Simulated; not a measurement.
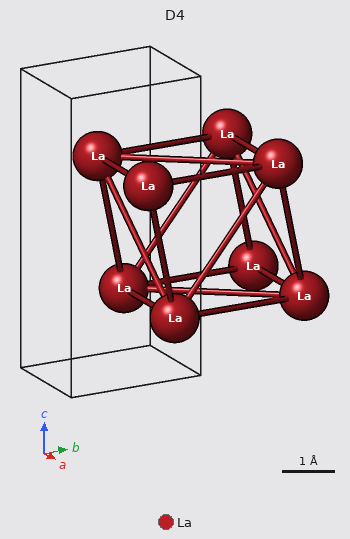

Solid La (set up in P6_3/mmc), relaxed (cell and atoms) with several dispersion corrections. The picture shows the result with D4. A ball-and-stick model of the cell of the calculation, repeated 2 × 2 × 1 with one cell outlined, seen slightly off an axis.

Computed with an electronic-structure code: PBEsol, built-in PAW. Settings: plane-wave cutoff 420 eV; k-point mesh 8 × 8 × 5; occupations fermi-dirac; smearing width 0.05 eV; no spin polarisation; cell and atoms relaxed; force threshold 0.01 eV/Å.

```json
{"dispersion correction": "none", "volume (Å³/atom)": "?", "a (Å)": "?", "c (Å)": "?"}
{"dispersion correction": "D4", "volume (Å³/atom)": "33.454", "a (Å)": "3.618", "c (Å)": "5.902"}
{"dispersion correction": "D3(BJ)", "volume (Å³/atom)": "30.871", "a (Å)": "3.510", "c (Å)": "5.787"}
{"dispersion correction": "D3(BJ)-ATM", "volume (Å³/atom)": "31.283", "a (Å)": "3.527", "c (Å)": "5.809"}
```

One row is withheld. What does the calculation give there?

With none the volume is the largest of the series, above D4 (33.454). The calculation gives 34.768 Å³/atom (a = 3.681 Å, c = 5.926 Å). In order of volume: D3(BJ) < D3(BJ)-ATM < D4 < none; the spread is 12.6 %.

Whether another phase lies lower wasn't checked.

Cost: 4 timed runs behind this (inputs of 2 atoms) took 4.8 to 7.2 s of wall time each, on 2 threads of Arm Neoverse V2. Among them: PBEsol cell relaxation, 4.8 s; PBEsol+D3(BJ) cell relaxation, 7 s; PBEsol+D4 cell relaxation, 7.1 s. The times give a sense of scale, and aren't a controlled comparison. The hosts were shared with other jobs. The program was a development build.
